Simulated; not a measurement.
The structure in question:

```
CELL_PARAMETERS angstrom
6.23922 0.00000 0.00000
0.00000 6.23922 0.00000
0.00000 0.00000 6.23922
ATOMIC_POSITIONS crystal
Zn 0.50000 0.50000 0.00000
Zn 0.50000 0.00000 0.50000
Zn 0.00000 0.50000 0.50000
Zn 0.00000 0.00000 0.00000
Se 0.10996 0.89004 0.39004
Se 0.89004 0.39004 0.10996
Se 0.39004 0.10996 0.89004
Se 0.60996 0.60996 0.60996
Se 0.89004 0.10996 0.60996
Se 0.10996 0.60996 0.89004
Se 0.60996 0.89004 0.10996
Se 0.39004 0.39004 0.39004
```

**Before looking at a picture, describe the arrangement of atoms.**

Formula: ZnSe₂. It is primitive cubic, space group Pa-3 (No. 205). Type of structure: pyrite. It has 12 atoms to the cell (4 Zn, 8 Se). Around each Zn lie six Se in an octahedral arrangement at 2.62 Å. The Se atoms are each bonded to three Zn and one Se in a distorted tetrahedral arrangement (2.62 Å to Zn, 2.38 Å to Se). The bonds build a three-dimensional framework.

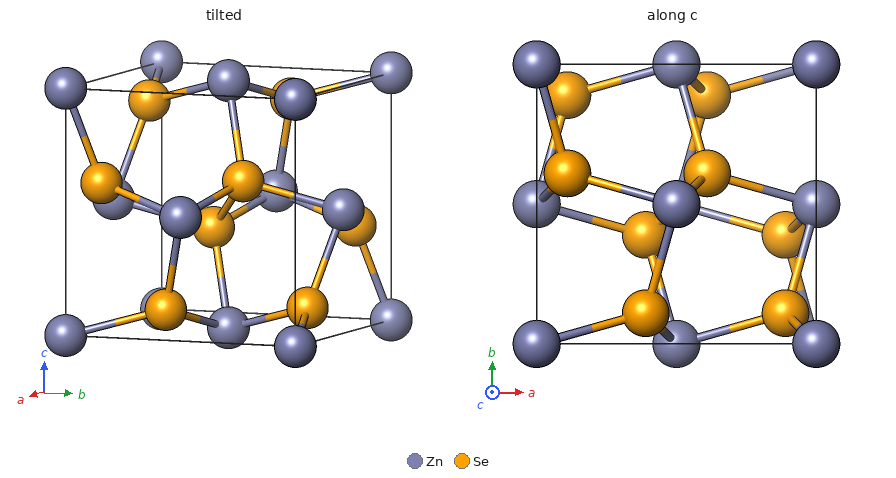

Ball-and-stick representation of a periodic structure, projected slightly off an axis and along the c axis. Thin lines show the conventional unit cell, with boundary atoms drawn in all their periodic places. Colours: zinc blue, selenium orange.

It goes back to a structure listed in the Materials Project. The structure drawn was relaxed with DFT PBEsol, scalar-relativistic, plane waves, PAW.

Cost: a run of the PBEsol cell relaxation behind this (12 atoms in its input) took 14 s (wall time) on 4 threads of Intel Xeon 6975P-C (Granite Rapids), with a peak memory of 1 GiB. Command: `dft run input.yaml --threads 4 --pin off --max-ram 12288MiB --backend cpu --events-out ev --progress --plain --runs-dir out`. The host was shared, and the program was a development build.
